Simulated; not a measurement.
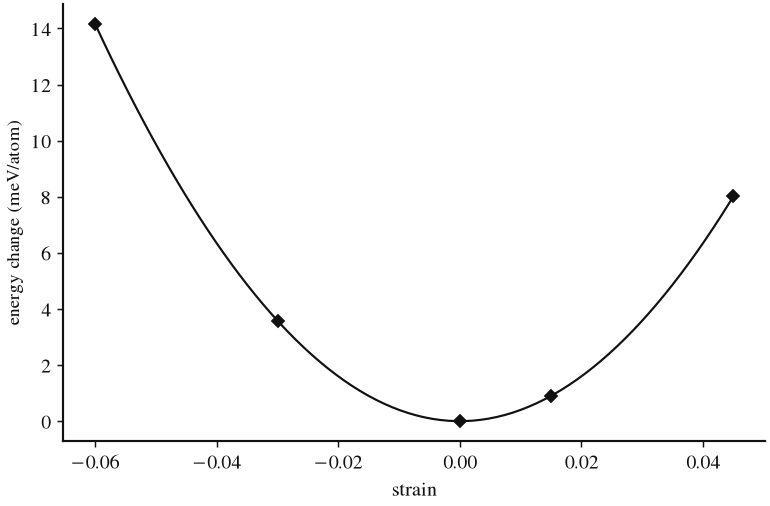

**Figure.** Energy change against strain for Ti, space group P6_3/mmc (No. 194).

The energy rises on both sides of the starting structure, which is therefore the lowest of these points. The energy change is 14.15 meV/atom at strain −0.060 and 8.01 meV/atom at 0.045; the lowest computed point is at strain 0.000 (0.00 meV/atom).

How it was computed, with an electronic-structure code: homogeneous strain of a crystal along one Voigt pattern with engineering shear, fractional coordinates fixed, by plane-wave density functional theory with PAW datasets, free energies less that of the undisturbed cell; scalar-relativistic. Level: r2SCAN, no spin polarisation.

- wave cutoff: 500 eV
- k mesh: 18×18×10
- occupations: Gaussian
- smearing width: 0.15 eV
- k shift: (0, 0, 0) (mesh steps)
- start: as given
- strain pattern: (0, 0, 0, 0, 0, 1) (xx yy zz yz xz xy with engineering shear)

The given structure:
```xyz
2
Lattice="2.9500 0.0000 0.0000 -1.4750 2.5548 0.0000 0.0000 0.0000 4.6860" Properties=species:S:1:pos:R:3 pbc="T T T"
Ti    0.0000    1.7032    1.1715
Ti    1.4750    0.8516    3.5145
```

Caveats: reference crystal is not relaxed.

Timing: 5 of the runs behind this (r2SCAN single point; inputs of 2 atoms) took 25 to 31 s of wall time each (median 26 s), on one thread of Intel Xeon at 2.5 GHz (Skylake/Cascade Lake), where recorded. Some hosts were shared, so the times are rough. The program was a development build.
